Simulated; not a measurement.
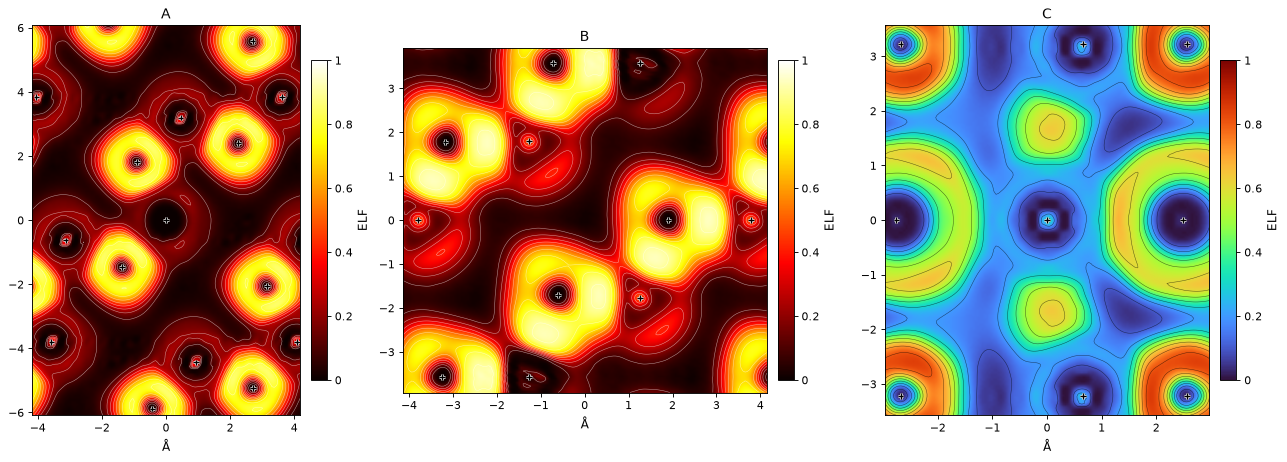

The ELF of 3 systems, each on a plane through atoms (crosses mark nuclei in the plane).

These are results of an electronic-structure code, DFT PBE, scalar-relativistic, plane waves, PAW, not measurements.

System 1: ZnGa₁₇N₁₈ (cell with a defect), the (11̄0) plane of the calculation cell. Spin-polarised.

```
Zn Ga N
1.0
     0.00000    5.57438   -5.24317
     4.82756   -2.78719   -5.24317
    -4.82756   -2.78719   -5.24317
Zn Ga N
1 17 18
Cartesian
  0.0055 3.7131 -7.8479
  3.2276 -1.8699 -7.8669
  -1.6150 0.9269 -13.1115
  1.6075 0.9345 -7.8686
  -3.2169 -1.8704 -7.8679
  1.6235 0.9267 -13.1100
  0.0046 -1.8611 -13.1159
  0.0042 -1.8615 -7.8734
  -1.5976 0.9335 -7.8676
  3.2318 1.8497 -10.4861
  1.6164 -0.9306 -5.2454
  -3.2232 1.8496 -10.4851
  0.0042 1.8653 -5.2426
  0.0044 -3.7216 -10.4926
  0.0043 1.8521 -10.4881
  -1.6065 -0.9309 -10.4933
  -1.6073 -0.9309 -5.2456
  1.6159 -0.9306 -10.4930
  0.0045 3.7129 -5.8369
  3.2249 -1.8651 -5.8990
  -1.6090 0.9263 -11.1427
  1.6114 0.9296 -5.8998
  -3.2155 -1.8651 -5.8989
  1.6178 0.9265 -11.1420
  0.0047 -1.8612 -11.1382
  0.0043 -1.8613 -5.9013
  -1.6022 0.9290 -5.8990
  -1.6521 -0.9048 -3.3028
  1.6148 -0.9317 -8.5185
  1.6603 -0.9046 -3.3033
  0.0041 1.8016 -8.5460
  0.0051 1.8497 -3.2639
  0.0046 -3.7208 -8.5184
  3.2184 1.8575 -8.5075
  -1.6056 -0.9316 -8.5185
  -3.2088 1.8573 -8.5068
```

System 2: AlSi₁₅C₁₆ (cell charge −1, with a compensating background) (cell with a defect), the (011̄) plane of the calculation cell. 

```
CELL_PARAMETERS angstrom
4.37973 -4.37973 4.37973
-4.37973 4.37973 4.37973
-4.37973 -4.37973 -4.37973
ATOMIC_POSITIONS crystal
Al 0.25048 0.99924 0.99978
Si 0.49859 0.99916 0.74782
Si 0.75044 0.99914 0.49974
Si 0.99848 0.24729 0.99976
Si 0.25043 0.24730 0.74782
Si 0.99847 0.99916 0.24784
Si 0.75046 0.49917 0.99976
Si 0.50236 0.25108 0.49984
Si 0.75043 0.25110 0.25170
Si 0.00231 0.49910 0.75161
Si 0.49854 0.74724 0.99977
Si 0.25042 0.49914 0.49975
Si 0.75037 0.75104 0.75164
Si 0.50236 0.49926 0.25167
Si 0.00233 0.75104 0.49971
Si 0.25042 0.74722 0.24786
C 0.25042 0.73772 0.99975
C 0.49847 0.74822 0.74883
C 0.75143 0.75105 0.50078
C 0.98908 0.99915 0.99977
C 0.25042 0.99915 0.73829
C 0.99953 0.74823 0.24782
C 0.74941 0.25009 0.99973
C 0.50135 0.99914 0.49872
C 0.74942 0.99914 0.25070
C 0.99951 0.24719 0.74884
C 0.50137 0.49811 0.99973
C 0.25048 0.25007 0.49874
C 0.75146 0.50018 0.75166
C 0.51191 0.26064 0.26124
C 0.00239 0.50016 0.50077
C 0.25046 0.49810 0.25068
```

System 3: Ga₈TeN₇ (cell with a defect), the (010) plane of the calculation cell. The program warned that a starting moment wasn't kept; spin-polarised.

```
Ga Te N
1.0
     0.00000    0.00000    5.24317
     3.21837    5.57438    0.00000
    -6.43674    0.00000    0.00000
Ga Te N
8 1 7
Direct
  0.38184 0.16643 0.33428
  0.50772 0.16108 0.83160
  0.50770 0.66912 0.33964
  0.50770 0.66914 0.83160
  0.02401 0.36933 0.74001
  0.02400 0.36927 0.13142
  0.00584 0.83312 0.66761
  0.02389 0.76088 0.13150
  0.85601 0.16657 0.33436
  0.87062 0.15123 0.82666
  0.87061 0.67405 0.34947
  0.87061 0.67410 0.82671
  0.38303 0.33989 0.68116
  0.38303 0.33987 0.16084
  0.37565 0.83311 0.66761
  0.38297 0.81955 0.16083
```

### Which map belongs to which system?

Panel A is system 1, ZnGa₁₇N₁₈: the plane holds Zn, Ga and N. Ga–N (1.97 Å): the ELF peaks at about 0.85 in the valence shell of N, 0.7 Å from its nucleus, and is about 0.45 at the midpoint. Panel B is system 2, AlSi₁₅C₁₆: the plane holds Al, Si and C. Si–C (1.86 Å): the ELF peaks at about 0.95 between the atoms: a covalent bond. Panel C is system 3, Ga₈TeN₇: the plane holds Ga, Te and N. Ga–N (1.90 Å): the ELF peaks at about 0.85 in the valence shell of N, 0.6 Å from its nucleus, and is about 0.50 at the midpoint.

Run times: 3 timed runs behind this (PBE relaxation; inputs of 16 to 36 atoms) took 57 s to 8.3 min of wall time each, on 4 threads of AMD EPYC (Zen 3). Launch command: `dft run input.yaml --threads 4 --pin off --max-ram 8192MiB --backend cpu --events-out ev --progress --plain --runs-dir out`. The hosts were shared, so the times are rough. The program was a development build.
